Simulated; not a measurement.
**Geometry relaxation of Sr$_{2}$HfO$_{4}$ (part 1 of 3)**

The run: geometry relaxation of Sr$_{2}$HfO$_{4}$ (7 atoms in the cell). Method and program: DFT, r2SCAN, plane waves, PAW, no spin polarisation.

The structure derives from a Materials Project entry. The geometry comes from this level: PBE. Figures and captions count atoms from 1; the log counts them from 0 in places.

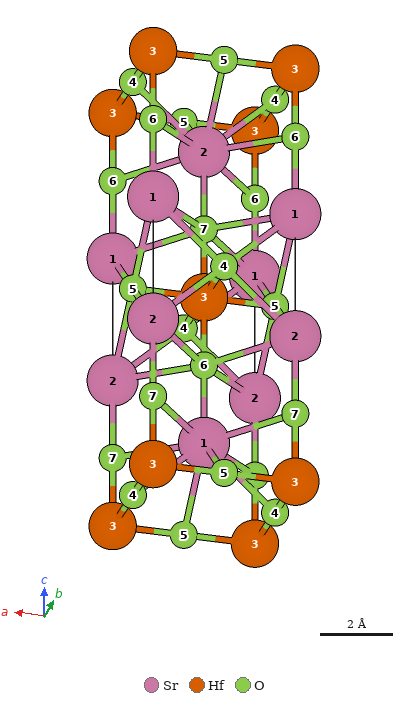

The starting structure (ball-and-stick view of the cell 2 times as large as that of the calculation, set on its symmetry axes, seen at an oblique angle; atoms are numbered from 1 in the order of the input). An atom can appear more than once, as a periodic image.

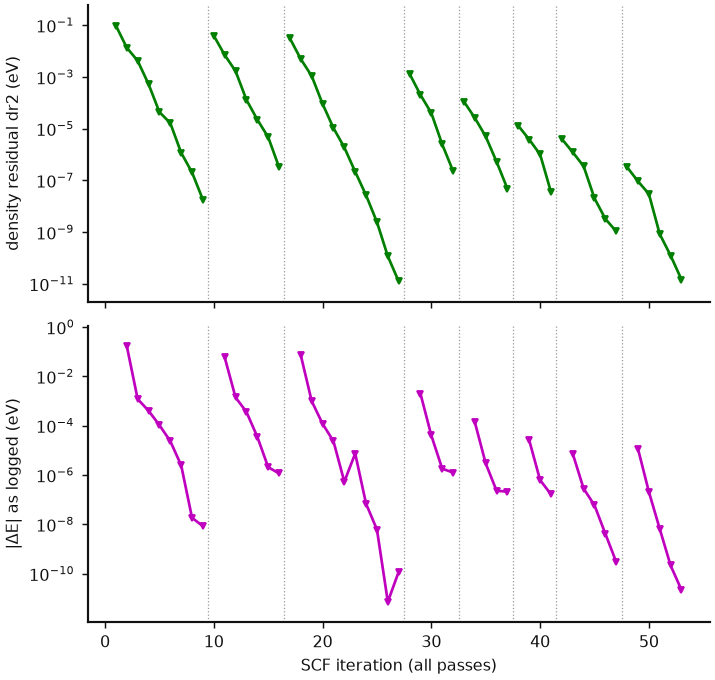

Convergence of the self-consistent field: density residual dr2 and size of the energy change against the SCF iteration. The dotted lines part the SCF passes of the relaxation: geometry steps, rejected trials and re-solves on a re-selected basis. The 8 passes take 4 to 11 iterations each, 53 in all.

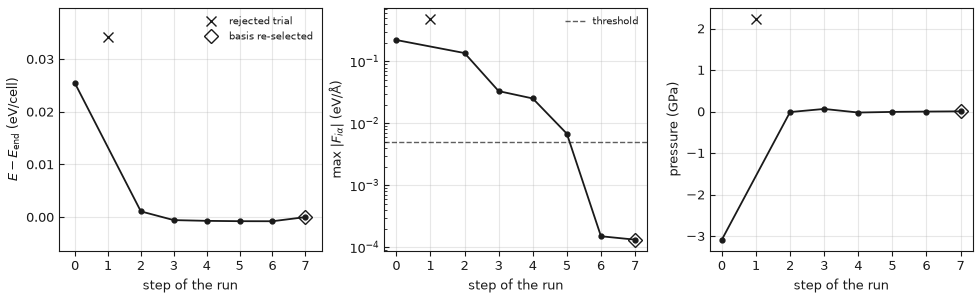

Progress of the relaxation, step by step (the first geometry is step 0 here and step 1 in the log).

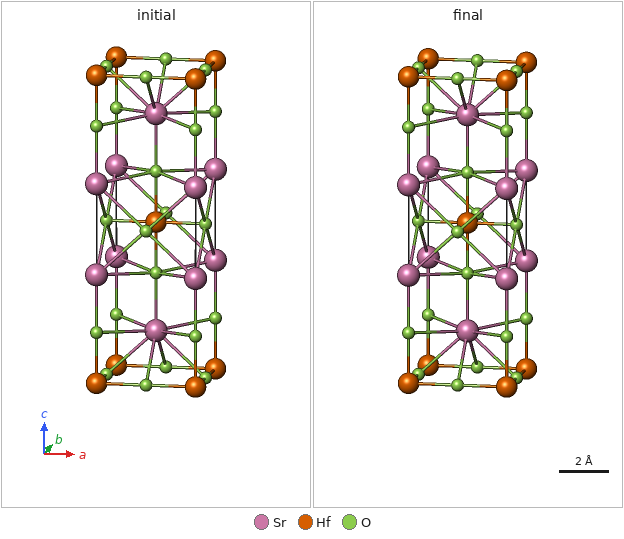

Before (left) and after (right) the relaxation, at one scale (ball-and-stick view of the cell 2 times as large as that of the calculation, set on its symmetry axes, seen slightly off an axis). The largest moves relative to the cell, 0.005 Å, are those of O6 and O7. By element the largest moves are O 0.005 Å, Sr 0.004 Å. Hf stays in place. Cell: a = b 4.126 → 4.090 Å (−0.9 %), c 12.806 → 12.745 Å (−0.5 %). Volume −2.2 %. Among the contacts that change: Sr1–O7 2.926 → 2.900 Å, Sr1–O4 2.799 → 2.777 Å, Hf3–O4 2.063 → 2.045 Å, Hf3–O6 2.109 → 2.094 Å. The space group stays I4/mmm (No. 139). Over 6 geometry steps the energy falls by 26.2 meV per cell of the calculation. The largest force component goes from 0.22 to 0.00013 eV/Å. Pressure: −3.08 GPa at the start and 0.01 GPa at the end. The line search rejected the trial step at point 1 (counted from 0) and went back. A last SCF at the same geometry on a re-selected plane-wave basis shifts the energy by +0.8 meV per cell of the calculation. (Atoms are counted from 1 in the order of the input.)

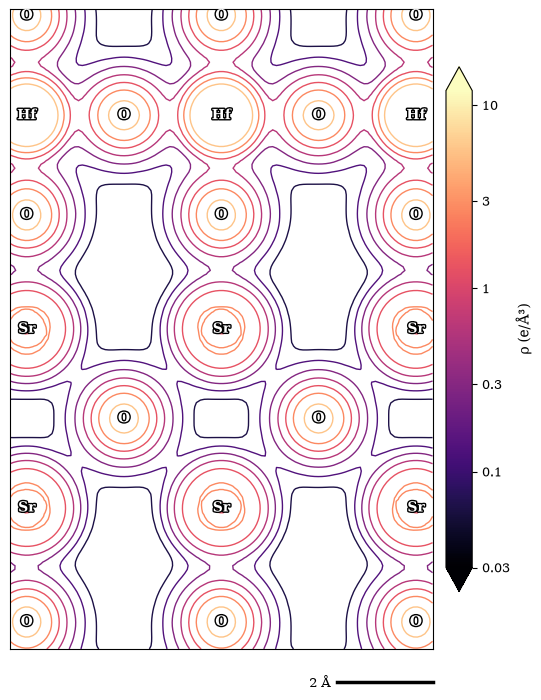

Valence pseudo-density on the (100) plane of the conventional cell. Atoms in the plane: Sr, Hf and O. Hf–O (2.05 Å): the density is about 0.84 e/Å³ at the midpoint. Sr–O (2.40 Å): the density is about 0.32 e/Å³ at the midpoint. Hf–O (2.09 Å): ρ is about 0.75 e/Å³ halfway. Sr–O (2.78 Å): ρ is about 0.14 e/Å³ halfway. Away from the nuclei the density in this plane falls to 0.02 e/Å³ at its lowest. The fields are those of the smooth PAW valence density.

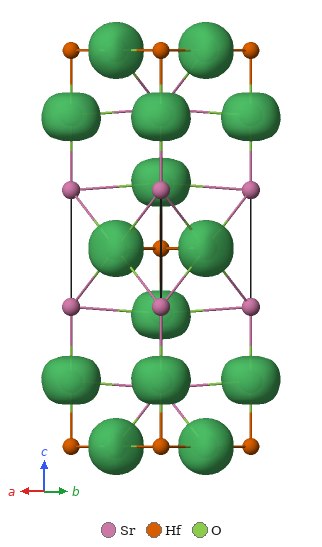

Isosurface of the electron localisation function at 0.7 (green), seen along [110]. Only the valence region is drawn (cores and ρ < 0.01 e/Å³ removed). Sticks mark near contacts. The outline is the cell set on symmetry axes. Profiles from the grid: Hf–O (2.05 Å): the ELF peaks at about 0.85 in the valence shell of O, 0.6 Å from its nucleus, and drops to about 0.15 between the two atoms.

These pictures come from the run below.

## Input file
```yaml
crystal:
  lattice:
    - [-2.0632317874, 2.0632317874, 6.4030893917]
    - [2.0632317874, -2.0632317874, 6.4030893917]
    - [2.0632317874, 2.0632317874, -6.4030893917]
  atoms:
    - { symbol: Sr, position: [0.6477293624, 0.6477293624, 0.0] }
    - { symbol: Sr, position: [0.3522706376, 0.3522706376, 0.0] }
    - { symbol: Hf, position: [0.0, 0.0, 0.0] }
    - { symbol: O, position: [0.5, 0.0, 0.5] }
    - { symbol: O, position: [0.0, 0.5, 0.5] }
    - { symbol: O, position: [0.8352905227, 0.8352905227, 0.0] }
    - { symbol: O, position: [0.1647094773, 0.1647094773, 0.0] }
kpoints:
  mp_grid: { grid: [8, 8, 8] }
hamiltonian:
  xc: r2scan
scf:
  occupations: { method: fermi_dirac, width: 0.02 }
relax:
  f_tol: 0.005
  cell: {}
output:
  write_density: true
  write_potential: true
  elf: true
  volumetric_format: npy
```

Launch command:
```bash
dft run input.yaml --threads 4 --pin off --max-ram 6451MiB --backend cpu --events-out ev --progress --plain --runs-dir out
```

## The program's output
```
basis.fft_grid_basis auto: the FFT boxes are laid along the combinations [[1, -1, 0], [0, 1, 0], [1, 0, 1]] of the cell's own vectors, 5.836, 7.037 and 4.126 Å long. The dense box has 45×54×32 points. Along the cell's own vectors, as sized, it would have 54×54×54, 2.02 times as many. Of the 16 symmetry operations that the crystal satisfies within crystal.symmetry.tolerance (time reversal apart; of a slab, those that keep its plane) the dense box along the cell's own vectors carries 16, and the one as laid loses 14 of those. basis.fft_grid_basis: typed keeps the cell's own vectors: state it where this run's energies or levels are differenced outside the engine with another run's, or held beside a run that keeps those vectors. Those combinations have planes normal to reciprocal vector 3, as the cell's own vectors have. Each planar average written beside output.write_density, output.write_potential has a row for each plane of the box: 32. The volumetric files lie along those combinations, not along the cell's own vectors: a cube or XSF file states them, and fields.json those of NumPy files.
Engine: dft, x86_64-unknown-linux-gnu
Pseudopotentials: kind: paw
Pseudopotential: Sr, paw, valence charge 10, recommended cutoff 500 eV (meta_gga), Sr.paw
Pseudopotential: Hf, paw, valence charge 26, recommended cutoff 500 eV (meta_gga), Hf.paw
Pseudopotential: O, paw, valence charge 6, recommended cutoff 500 eV (meta_gga), O.paw
Functional definition: r2SCAN
  parameter k0 = 0.174
  parameter k1 = 0.065
  parameter a1 = 4.9479
  exchange = r2scan_x(k0 = k0, k1 = k1, a1 = a1)
  correlation = r2scan_c
Crystal: 7 atoms, lattice volume = 109.030 Å³
Basis set: ecut = 500 eV, 2775 PW (Γ), FFT grids on a1−a2, a2, a1+a3, exchange–correlation on 180×216×128 points (64 copies of the dense FFT grid, shifted against one another)
Bands: 42, of which v1, the nominal top of the filled ones, is band 35 counted from 1 (34 counted from 0)
Symmetry: 16 space group operations
Space group: I4/mmm (ITA 139), of the structure as read, at distance tolerance 4.8e-5 Å
k-points: 59 of 512
Non-local potential: Sr, projectors of the file, l = 0: 3, l = 1: 2, l = 2: 2
Non-local potential: Hf, projectors of the file, l = 0: 3, l = 1: 2, l = 2: 2, l = 3: 3
Non-local potential: O, projectors of the file, l = 0: 2, l = 1: 2, l = 2: 1
PAW form: soft (Blöchl's): semilocal exchange-correlation on the pseudo side does not see the compensation charge
PAW frozen core: Sr, regenerated for the run's functional (the file was generated under x = pbe(κ = 0.804, μ = 0.2195149727645171), c = pbe(β = 0.06672455060314922))
PAW frozen core: Hf, regenerated for the run's functional (the file was generated under x = pbe(κ = 0.804, μ = 0.2195149727645171), c = pbe(β = 0.06672455060314922))
PAW frozen core: O, regenerated for the run's functional (the file was generated under x = pbe(κ = 0.804, μ = 0.2195149727645171), c = pbe(β = 0.06672455060314922))
PAW one-centre angular grid: Sr, 302 points (default); XC on 160 Gauss nodes
PAW one-centre angular grid: Hf, 974 points (default); XC on 160 Gauss nodes
PAW one-centre angular grid: O, 302 points (default); XC on 160 Gauss nodes
Initial density: superposition of atomic densities (neutral atoms: chi_scale 0, normalization atom), corrected by the library's trained network
Initial wavefunctions: pseudopotential atomic-orbital guess
Functional: x = r2scan, c = r2scan; τ floored in thin density (d = 2e-4 eV/Å³)
SCF iter   1: F=—  HF=-25131.080028 eV  |F-HF|=—  |Δ(HF+E_count)|=         —  Δρ=8.76e-3  dr2=9.71e-2  dr2_τ=2.89e-1  ethr=1.77e-3  ⟨swp⟩=11.3  Hψ=12319  notcnv=0
preconditioner: auto → Resta (q_TF=auto, 2.534 Å⁻¹)  ε∞=4.1  [insulator: Δε(μ)=4.298 eV  Ē_g=15.496 eV  σ=0.020 eV  W_gap=1.00  n_scr=32 (ndim 8)  ℏωp=27.1 eV  f_vac=0.046  D(μ)=0.00/eV (n_scr^D=0)  ε∞_Penn≈4.1]
SCF iter   2: F=—  HF=-25131.250796 eV  |F-HF|=—  |Δ(HF+E_count)|=   1.71e-1  Δρ=4.55e-3  dr2=1.37e-2  dr2_τ=3.36e-3  ethr=1.39e-4  ⟨swp⟩=3.1  Hψ=5527  notcnv=0  defer=145
SCF iter   3: F=—  HF=-25131.249585 eV  |F-HF|=—  |Δ(HF+E_count)|=   1.21e-3  Δρ=2.63e-3  dr2=4.25e-3  dr2_τ=5.22e-4  ethr=1.96e-5  ⟨swp⟩=2.0  Hψ=3723  notcnv=0  defer=145
SCF iter   4: F=—  HF=-25131.249181 eV  |F-HF|=—  |Δ(HF+E_count)|=   4.04e-4  Δρ=6.32e-4  dr2=5.34e-4  dr2_τ=1.11e-4  ethr=6.07e-6  ⟨swp⟩=2.7  Hψ=4098  notcnv=0  defer=145
SCF iter   5: F=—  HF=-25131.249075 eV  |F-HF|=—  |Δ(HF+E_count)|=   1.06e-4  Δρ=2.57e-4  dr2=4.43e-5  dr2_τ=5.72e-6  ethr=7.63e-7  ⟨swp⟩=2.0  Hψ=4044  notcnv=0  defer=145
SCF iter   6: F=—  HF=-25131.249099 eV  |F-HF|=—  |Δ(HF+E_count)|=   2.36e-5  Δρ=1.35e-4  dr2=1.66e-5  dr2_τ=2.59e-6  ethr=6.32e-8  ⟨swp⟩=2.0  Hψ=3926  notcnv=0  defer=145
SCF iter   7: F=—  HF=-25131.249096 eV  |F-HF|=—  |Δ(HF+E_count)|=   2.48e-6  Δρ=3.58e-5  dr2=1.18e-6  dr2_τ=1.62e-7  ethr=2.37e-8  ⟨swp⟩=2.0  Hψ=3928  notcnv=0  defer=145
SCF iter   8: F=—  HF=-25131.249096 eV  |F-HF|=—  |Δ(HF+E_count)|=   1.85e-8  Δρ=1.36e-5  dr2=2.05e-7  dr2_τ=2.69e-8  ethr=1.69e-9  ⟨swp⟩=2.0  Hψ=4044  notcnv=0  defer=145
SCF iter   9: F=-25131.249096 eV  HF=-25131.249096 eV  |F-HF|=1.06e-8  |Δ(HF+E_count)|=   8.43e-9  Δρ=4.00e-6  dr2=1.80e-8  dr2_τ=6.41e-10  ethr=1.43e-10  ⟨swp⟩=9.1  Hψ=17296  notcnv=0
SCF 1 converged in 9 iterations: F = -25131.249096 eV  dr2 = 1.80e-8
  greatest PAW one-centre occupation: 0.999 electrons in one spin orbital (limit 2), on the Hf atom at site 2 (counted from 0), in its partial waves of l = 3
relax step   1: F+E_penalty+E_count = -25131.24909620 eV  Δ(F+E_penalty+E_count) = +0.000e0 eV  max|allowed force component| = 2.222e-1 eV/Å  Δτ_max = 0.0000 Å  P = -3.085 GPa  Ω = 109.030 Å³  (9 SCF iters, dr2 threshold 1.00e-7 eV, accepted)
Crystal: 7 atoms, lattice volume = 104.685 Å³
Basis set: ecut = 500 eV, 2703 PW (Γ), FFT grids on a1−a2, a2, a1+a3, exchange–correlation on 180×216×128 points (64 copies of the dense FFT grid, shifted against one another)
Initial density: handed on by an earlier stage of this run
Initial wavefunctions: those handed on with the density
iter 1 solved again at ethr=5.28e-5 eV; its pass at ethr=3.10e-3 eV (dr2=3.70e-2 eV) is discarded
SCF iter   1: F=—  HF=-25131.182628 eV  |F-HF|=—  |Δ(HF+E_count)|=         —  Δρ=4.99e-3  dr2=3.96e-2  dr2_τ=2.28e-1  ethr=5.28e-5  ⟨swp⟩=2.9  Hψ=13508  notcnv=0
preconditioner: auto → Resta (q_TF=auto, 2.551 Å⁻¹)  ε∞=4.2  [insulator: Δε(μ)=3.926 eV  Ē_g=15.503 eV  σ=0.020 eV  W_gap=1.00  n_scr=32 (ndim 8)  ℏωp=27.6 eV  f_vac=0.047  D(μ)=0.00/eV (n_scr^D=0)  ε∞_Penn≈4.2]
SCF iter   2: F=—  HF=-25131.242012 eV  |F-HF|=—  |Δ(HF+E_count)|=   5.94e-2  Δρ=2.56e-3  dr2=7.15e-3  dr2_τ=6.78e-4  ethr=5.28e-5  ⟨swp⟩=3.4  Hψ=5323  notcnv=0
SCF iter   3: F=—  HF=-25131.240600 eV  |F-HF|=—  |Δ(HF+E_count)|=   1.41e-3  Δρ=1.23e-3  dr2=1.70e-3  dr2_τ=2.69e-4  ethr=1.02e-5  ⟨swp⟩=3.0  Hψ=4648  notcnv=0
SCF iter   4: F=—  HF=-25131.240238 eV  |F-HF|=—  |Δ(HF+E_count)|=   3.63e-4  Δρ=3.34e-4  dr2=1.32e-4  dr2_τ=1.22e-5  ethr=2.43e-6  ⟨swp⟩=2.1  Hψ=3724  notcnv=0
SCF iter   5: F=—  HF=-25131.240273 eV  |F-HF|=—  |Δ(HF+E_count)|=   3.57e-5  Δρ=1.42e-4  dr2=2.26e-5  dr2_τ=2.75e-6  ethr=1.88e-7  ⟨swp⟩=2.0  Hψ=3945  notcnv=0
SCF iter   6: F=—  HF=-25131.240271 eV  |F-HF|=—  |Δ(HF+E_count)|=   2.09e-6  Δρ=6.73e-5  dr2=4.75e-6  dr2_τ=5.24e-7  ethr=3.24e-8  ⟨swp⟩=2.0  Hψ=4543  notcnv=0
SCF iter   7: F=-25131.240270 eV  HF=-25131.240270 eV  |F-HF|=7.09e-8  |Δ(HF+E_count)|=   1.16e-6  Δρ=1.65e-5  dr2=3.27e-7  dr2_τ=6.08e-8  ethr=1.00e-9  ⟨swp⟩=8.8  Hψ=20293  notcnv=0
SCF 2 converged in 7 iterations: F = -25131.240270 eV  dr2 = 3.27e-7
relax step   2: F+E_penalty+E_count = -25131.24027023 eV  Δ(F+E_penalty+E_count) = +8.826e-3 eV  max|allowed force component| = 4.935e-1 eV/Å  Δτ_max = 0.0438 Å  P = +2.240 GPa  Ω = 104.685 Å³  energy of the carried Pulay correction = +1.347e-3 eV  (7 SCF iters, dr2 threshold 7.00e-7 eV, rejected (line search))
Crystal: 7 atoms, lattice volume = 106.752 Å³
Basis set: ecut = 500 eV, 2751 PW (Γ), FFT grids on a1−a2, a2, a1+a3, exchange–correlation on 180×216×128 points (64 copies of the dense FFT grid, shifted against one another)
iter 1 solved again at ethr=4.56e-5 eV; its pass at ethr=3.10e-3 eV (dr2=3.19e-2 eV) is discarded
SCF iter   1: F=—  HF=-25131.202984 eV  |F-HF|=—  |Δ(HF+E_count)|=         —  Δρ=5.02e-3  dr2=3.11e-2  dr2_τ=2.22e-1  ethr=4.56e-5  ⟨swp⟩=2.6  Hψ=13613  notcnv=0
preconditioner: auto → Resta (q_TF=auto, 2.543 Å⁻¹)  ε∞=3.8  [insulator: Δε(μ)=4.416 eV  Ē_g=17.292 eV  σ=0.020 eV  W_gap=1.00  n_scr=32 (ndim 8)  ℏωp=28.8 eV  f_vac=0.049  D(μ)=0.00/eV (n_scr^D=0)  ε∞_Penn≈3.8]
SCF iter   2: F=—  HF=-25131.274476 eV  |F-HF|=—  |Δ(HF+E_count)|=   7.15e-2  Δρ=2.32e-3  dr2=4.94e-3  dr2_τ=6.54e-4  ethr=4.45e-5  ⟨swp⟩=3.2  Hψ=5292  notcnv=0
SCF iter   3: F=—  HF=-25131.273483 eV  |F-HF|=—  |Δ(HF+E_count)|=   9.93e-4  Δρ=1.02e-3  dr2=1.10e-3  dr2_τ=1.82e-4  ethr=7.06e-6  ⟨swp⟩=2.4  Hψ=4505  notcnv=0
SCF iter   4: F=—  HF=-25131.273362 eV  |F-HF|=—  |Δ(HF+E_count)|=   1.20e-4  Δρ=2.92e-4  dr2=9.21e-5  dr2_τ=7.99e-6  ethr=1.57e-6  ⟨swp⟩=2.0  Hψ=3734  notcnv=0
SCF iter   5: F=—  HF=-25131.273386 eV  |F-HF|=—  |Δ(HF+E_count)|=   2.36e-5  Δρ=1.12e-4  dr2=1.07e-5  dr2_τ=2.08e-6  ethr=1.32e-7  ⟨swp⟩=2.0  Hψ=4484  notcnv=0
SCF iter   6: F=—  HF=-25131.273385 eV  |F-HF|=—  |Δ(HF+E_count)|=   5.38e-7  Δρ=4.55e-5  dr2=1.90e-6  dr2_τ=1.70e-7  ethr=1.52e-8  ⟨swp⟩=2.0  Hψ=4543  notcnv=0
SCF iter   7: F=—  HF=-25131.273393 eV  |F-HF|=—  |Δ(HF+E_count)|=   7.46e-6  Δρ=1.47e-5  dr2=2.19e-7  dr2_τ=1.94e-8  ethr=2.71e-9  ⟨swp⟩=2.0  Hψ=4513  notcnv=0
SCF iter   8: F=—  HF=-25131.273393 eV  |F-HF|=—  |Δ(HF+E_count)|=   6.83e-8  Δρ=5.47e-6  dr2=2.69e-8  dr2_τ=4.08e-9  ethr=3.13e-10  ⟨swp⟩=2.0  Hψ=4189  notcnv=0
SCF iter   9: F=—  HF=-25131.273393 eV  |F-HF|=—  |Δ(HF+E_count)|=   6.17e-9  Δρ=1.72e-6  dr2=2.47e-9  dr2_τ=5.42e-10  ethr=3.84e-11  ⟨swp⟩=2.0  Hψ=4543  notcnv=0
SCF iter  10: F=—  HF=-25131.273393 eV  |F-HF|=—  |Δ(HF+E_count)|=  7.28e-12  Δρ=3.52e-7  dr2=1.18e-10  dr2_τ=1.06e-11  ethr=3.53e-12  ⟨swp⟩=2.0  Hψ=4543  notcnv=0
SCF iter  11: F=-25131.273393 eV  HF=-25131.273393 eV  |F-HF|=1.82e-11  |Δ(HF+E_count)|=  1.20e-10  Δρ=1.25e-7  dr2=1.25e-11  dr2_τ=1.92e-12  ethr=1.00e-12  ⟨swp⟩=7.0  Hψ=13292  notcnv=0
SCF 3 converged in 11 iterations: F = -25131.273393 eV  dr2 = 1.25e-11
relax step   3: F+E_penalty+E_count = -25131.27339297 eV  Δ(F+E_penalty+E_count) = -2.430e-2 eV  max|allowed force component| = 1.369e-1 eV/Å  Δτ_max = 0.0106 Å  P = -0.012 GPa  Ω = 106.752 Å³  energy of the carried Pulay correction = +6.993e-4 eV  (11 SCF iters, accepted)
Crystal: 7 atoms, lattice volume = 106.535 Å³
Basis set: ecut = 500 eV, 2743 PW (Γ), FFT grids on a1−a2, a2, a1+a3, exchange–correlation on 180×216×128 points (64 copies of the dense FFT grid, shifted against one another)
iter 1 solved again at ethr=1.71e-6 eV; its pass at ethr=3.10e-3 eV (dr2=1.20e-3 eV) is discarded
SCF iter   1: F=—  HF=-25131.273098 eV  |F-HF|=—  |Δ(HF+E_count)|=         —  Δρ=1.19e-3  dr2=1.33e-3  dr2_τ=1.28e-2  ethr=1.71e-6  ⟨swp⟩=3.0  Hψ=12964  notcnv=0
preconditioner: auto → Resta (q_TF=auto, 2.544 Å⁻¹)  ε∞=4.2  [insulator: Δε(μ)=4.245 eV  Ē_g=15.380 eV  σ=0.020 eV  W_gap=1.00  n_scr=32 (ndim 8)  ℏωp=27.4 eV  f_vac=0.049  D(μ)=0.00/eV (n_scr^D=0)  ε∞_Penn≈4.2]
SCF iter   2: F=—  HF=-25131.275091 eV  |F-HF|=—  |Δ(HF+E_count)|=   1.99e-3  Δρ=5.24e-4  dr2=2.05e-4  dr2_τ=3.12e-5  ethr=1.71e-6  ⟨swp⟩=2.0  Hψ=4897  notcnv=0
SCF iter   3: F=—  HF=-25131.275050 eV  |F-HF|=—  |Δ(HF+E_count)|=   4.02e-5  Δρ=2.14e-4  dr2=4.05e-5  dr2_τ=6.28e-6  ethr=2.93e-7  ⟨swp⟩=2.0  Hψ=4068  notcnv=0
SCF iter   4: F=—  HF=-25131.275049 eV  |F-HF|=—  |Δ(HF+E_count)|=   1.81e-6  Δρ=5.37e-5  dr2=2.50e-6  dr2_τ=2.41e-7  ethr=5.78e-8  ⟨swp⟩=2.0  Hψ=3913  notcnv=0
SCF iter   5: F=-25131.275050 eV  HF=-25131.275050 eV  |F-HF|=3.64e-7  |Δ(HF+E_count)|=   1.26e-6  Δρ=1.64e-5  dr2=2.31e-7  dr2_τ=4.31e-8  ethr=1.00e-9  ⟨swp⟩=11.0  Hψ=22638  notcnv=0
SCF 4 converged in 5 iterations: F = -25131.275050 eV  dr2 = 2.31e-7
relax step   4: F+E_penalty+E_count = -25131.27504954 eV  Δ(F+E_penalty+E_count) = -1.657e-3 eV  max|allowed force component| = 3.326e-2 eV/Å  Δτ_max = 0.0105 Å  P = +0.063 GPa  Ω = 106.535 Å³  energy of the carried Pulay correction = +7.669e-4 eV  (5 SCF iters, dr2 threshold 7.00e-7 eV, accepted)
```

The r2SCAN relaxation behind this (7 atoms in its input) took 27 s of wall time on 4 threads of AMD EPYC 9R45 (Zen 5), with a peak memory of 1 GiB. The host was shared, and the program was a development build.
